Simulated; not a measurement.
# W: a changed input and its effect

System: W (Fm-3m, 1 atom in the cell).
Method of run 1: DFT PBEsol, scalar-relativistic, plane waves, PAW, no spin polarisation.

The structure derives from an entry of the Crystallography Open Database. Text and figures count atoms from 1; the logs count them from 0 in places.

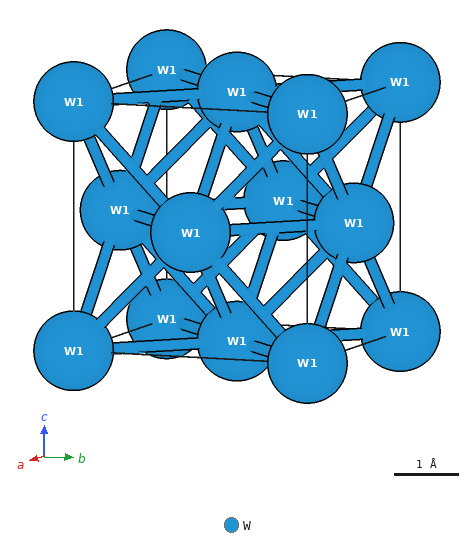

The structure (ball-and-stick view of the cell 4 times as large as that of the calculation, set on its symmetry axes, seen slightly off an axis; atoms are numbered from 1 in the order of the input). Near neighbours in the crystal (not all of them lie inside the picture): W has 12 W at 2.82 Å.

### Input, run 1
```yaml
crystal:
  lattice:
    - [0.0, 1.9916533, 1.9916533]
    - [1.9916533, 0.0, 1.9916533]
    - [1.9916533, 1.9916533, 0.0]
  atoms:
    - { symbol: W, position: [0.0, 0.0, 0.0] }
basis:
  ecutwfc: 420
kpoints:
  mp_grid: { grid: [18, 18, 18] }
hamiltonian:
  xc: pbesol
scf:
  occupations: { method: gaussian, width: 0.1 }
output:
  forces: true
  stress: true
  eigenvalues: true
  populations: true
```

Launched with:
```bash
dft run input.yaml --threads 1 --pin off --max-ram 1331MiB --backend cpu --events-out ev --progress --plain --runs-dir out
```

Hardware: 1 thread of an x86-64 CPU, shared host.

### Output, shortened to warnings, some set-up lines, iterations and results (run 1)
```
Basis set: ecut = 420 eV, 331 PW (Γ), exchange–correlation on 40×40×40 points (8 copies of the dense FFT grid, shifted against one another)
Symmetry: 48 space group operations
k-points: 195 of 5832
Initial density: superposition of atomic densities (neutral atoms: chi_scale 0, normalization atom), corrected by the library's trained network
[...]
SCF iter   1: F=—  HF=-10256.072683 eV  |F-HF|=—  |Δ(HF+E_count)|=         —  Δρ=3.48e-3  dr2=1.28e-3  ethr=1.77e-3  ⟨swp⟩=5.0  Hψ=11475  notcnv=0
SCF iter   2: F=—  HF=-10256.072082 eV  |F-HF|=—  |Δ(HF+E_count)|=   6.01e-4  Δρ=1.45e-3  dr2=1.28e-4  ethr=9.15e-6  ⟨swp⟩=1.9  Hψ=4098  notcnv=0
SCF iter   3: F=—  HF=-10256.072108 eV  |F-HF|=—  |Δ(HF+E_count)|=   2.55e-5  Δρ=3.66e-4  dr2=5.75e-6  ethr=9.17e-7  ⟨swp⟩=1.8  Hψ=2509  notcnv=0
SCF iter   4: F=—  HF=-10256.072111 eV  |F-HF|=—  |Δ(HF+E_count)|=   3.37e-6  Δρ=2.64e-5  dr2=5.07e-8  ethr=4.11e-8  ⟨swp⟩=2.0  Hψ=3023  notcnv=0
SCF iter   5: F=-10256.072111 eV  HF=-10256.072111 eV  |F-HF|=1.29e-9  |Δ(HF+E_count)|=   2.67e-8  Δρ=4.55e-6  dr2=1.88e-9  ethr=3.62e-10  ⟨swp⟩=2.0  Hψ=3506  notcnv=0
SCF iter   6: F=-10256.072111 eV  HF=-10256.072111 eV  |F-HF|=1.09e-11  |Δ(HF+E_count)|=  6.69e-10  Δρ=4.73e-7  dr2=1.76e-11  ethr=1.34e-11  ⟨swp⟩=2.1  Hψ=6513  notcnv=0
SCF 1 converged in 6 iterations: F = -10256.072111 eV  dr2 = 1.76e-11
SCF converged after 6 iterations
Free energy (F): -10256.072111 eV
Harris-Foulkes:  -10256.072111 eV  (|F-HF|=1.09e-11)
Internal energy: -10256.065977 eV  (E = F + TS)
E sigma→0 (E₀):  -10256.069044 eV
Entropy (-TS):   -0.006134 eV (-6.134 meV/atom)
Fermi energy:    22.040002 eV
--- Per-component energies (eV) ---
  E_band       = -81.008007
  E_kinetic    = 450.872845
  E_local      = -600.538842  (includes V_loc(G=0)·N_el)
  E_nonlocal   = 3.600415
  E_hartree    = 215.477456
  E_xc         = -265.253011
  E_vxc        = -238.691011  (∫ρ·V_xc dr)
  E_paw        = -8436.168362  (= ΣΔE_a)
  E_vpaw       = -127.206361  (= ΣTr[D̂ρ^β])
  E_aug_tail   = -0.000071  (compensation charges beyond the density's cutoff)
  E_ewald      = -1624.278198
  E_core_change = 0.221792  (= ΣΔE_core)
  E_smearing   = -0.006134  (= −TS)
  E_closure    = 0.000000  (closes the sum)
  Σ components = -10256.072111   (vs F -10256.072111, Δ=0.00e0)
--- Forces (eV/Å), atoms counted from 1 ---
  atom   1  W     -0.00000000    -0.00000000    -0.00000000
  max |Σ_I F_I| component: 1.19e-31 eV/Å
--- Stress (GPa, compression-positive) ---
        3.374627       0.000000      -0.000000
        0.000000       3.374627      -0.000000
        0.000000       0.000000       3.374627
  P = ⅓ Tr σ = 3.3746 GPa (33.746 kbar)
--- Löwdin populations: 1 site ---
  site symbol       q [e]
     0      W     13.8815
  spilling = 0.008468 (of n_electrons = 14.000000)
```

The input of run 2 differs as follows (lines with − go, lines with + come):
```diff
-basis:
-  ecutwfc: 420
+  convergence: { dr2_threshold: 1.0e-09 }
-  populations: true
+accuracy: low
```

How does run 2 compare with run 1?

The energy doesn't change within 0.01 meV per atom. The number of SCF iterations is the same.

### Output, shortened to warnings, some set-up lines, iterations and results (run 2)
```
Warning: output.stress: scf.convergence.dr2_threshold = 1e-9 eV is looser than the 1e-10 eV advised for a printed stress (1e-10 eV for each atom of the cell: 1). What an SCF threshold leaves in a stress goes as its square root, and in the free energy as the threshold itself, and one threshold admits the most on a small cell: of the crystals measured, under no hybrid functional and no lock of the …
Basis set: ecut = 420 eV, 331 PW (Γ), exchange–correlation on 40×40×40 points (8 copies of the dense FFT grid, shifted against one another)
Symmetry: 48 space group operations
k-points: 195 of 5832
Initial density: superposition of atomic densities (neutral atoms: chi_scale 0, normalization atom), corrected by the library's trained network
[...]
SCF iter   1: F=—  HF=-10256.072683 eV  |F-HF|=—  |Δ(HF+E_count)|=         —  Δρ=3.48e-3  dr2=1.28e-3  ethr=1.77e-3  ⟨swp⟩=5.0  Hψ=11475  notcnv=0
SCF iter   2: F=—  HF=-10256.072082 eV  |F-HF|=—  |Δ(HF+E_count)|=   6.01e-4  Δρ=1.45e-3  dr2=1.28e-4  ethr=9.15e-6  ⟨swp⟩=1.9  Hψ=4098  notcnv=0
SCF iter   3: F=—  HF=-10256.072108 eV  |F-HF|=—  |Δ(HF+E_count)|=   2.55e-5  Δρ=3.66e-4  dr2=5.75e-6  ethr=9.17e-7  ⟨swp⟩=1.8  Hψ=2509  notcnv=0
SCF iter   4: F=—  HF=-10256.072110 eV  |F-HF|=—  |Δ(HF+E_count)|=   2.25e-6  Δρ=2.64e-5  dr2=5.07e-8  ethr=4.11e-8  ⟨swp⟩=2.0  Hψ=3023  notcnv=0
SCF iter   5: F=—  HF=-10256.072111 eV  |F-HF|=—  |Δ(HF+E_count)|=   1.10e-6  Δρ=4.55e-6  dr2=1.88e-9  ethr=3.62e-10  ⟨swp⟩=2.0  Hψ=3506  notcnv=0
SCF iter   6: F=-10256.072111 eV  HF=-10256.072111 eV  |F-HF|=5.46e-12  |Δ(HF+E_count)|=  6.58e-10  Δρ=4.72e-7  dr2=1.73e-11  ethr=7.14e-12  ⟨swp⟩=4.7  Hψ=7239  notcnv=0
SCF 1 converged in 6 iterations: F = -10256.072111 eV  dr2 = 1.73e-11
SCF converged after 6 iterations
Free energy (F): -10256.072111 eV
Harris-Foulkes:  -10256.072111 eV  (|F-HF|=5.46e-12)
Internal energy: -10256.065977 eV  (E = F + TS)
E sigma→0 (E₀):  -10256.069044 eV
Entropy (-TS):   -0.006134 eV (-6.134 meV/atom)
Fermi energy:    22.040002 eV
--- Per-component energies (eV) ---
  E_band       = -81.008007
  E_kinetic    = 450.872846
  E_local      = -600.538843  (includes V_loc(G=0)·N_el)
  E_nonlocal   = 3.600415
  E_hartree    = 215.477457
  E_xc         = -265.253012
  E_vxc        = -238.691012  (∫ρ·V_xc dr)
  E_paw        = -8436.168362  (= ΣΔE_a)
  E_vpaw       = -127.206361  (= ΣTr[D̂ρ^β])
  E_aug_tail   = -0.000071  (compensation charges beyond the density's cutoff)
  E_ewald      = -1624.278198
  E_core_change = 0.221792  (= ΣΔE_core)
  E_smearing   = -0.006134  (= −TS)
  E_closure    = -0.000000  (closes the sum)
  Σ components = -10256.072111   (vs F -10256.072111, Δ=0.00e0)
--- Forces (eV/Å), atoms counted from 1 ---
  atom   1  W      0.00000000     0.00000000    -0.00000000
  max |Σ_I F_I| component: 1.56e-31 eV/Å
--- Stress (GPa, compression-positive) ---
        3.374634      -0.000000      -0.000000
        0.000000       3.374634      -0.000000
       -0.000000       0.000000       3.374634
  P = ⅓ Tr σ = 3.3746 GPa (33.746 kbar)
```

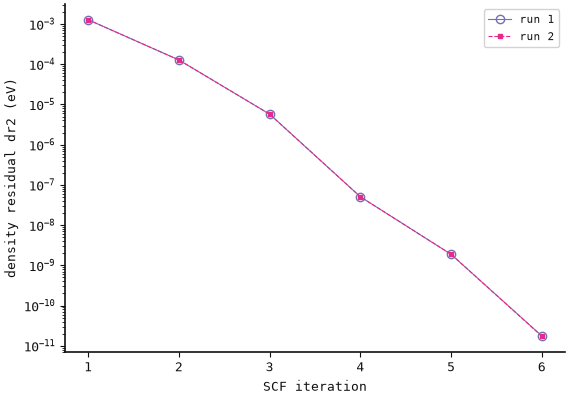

Convergence of the two runs: density residual dr2 against the SCF iteration. Run 1 takes 6 iterations in all, and run 2 takes 6.

### The two runs side by side

| quantity | run 1 | run 2 |
| --- | --- | --- |
| outcome | converged | converged |
| free energy per atom (eV) | −10256.0721 | −10256.0721 |
| energy per atom, smearing taken to zero (eV) | −10256.0690 | −10256.0690 |
| gap on the mesh (eV) | 0.00 | 0.00 |
| pressure (GPa) | 3.37 | 3.37 |
| largest force (eV/Å) | 0.000 | 0.000 |
| SCF iterations | 6 | 6 |
| irreducible k-points | 195 | 195 |
| plane waves at Γ | 331 | 331 |
| wall time (shared host) | 6.5 s | 4.8 s |

For both runs: Spin–orbit coupling is left out, which matters for W. For run 2: These settings are looser than, or depart from, a standard set-up, so the numbers are not reference values for this system. Warnings: the SCF threshold is looser than advised for the printed stress. The input asks for low accuracy.
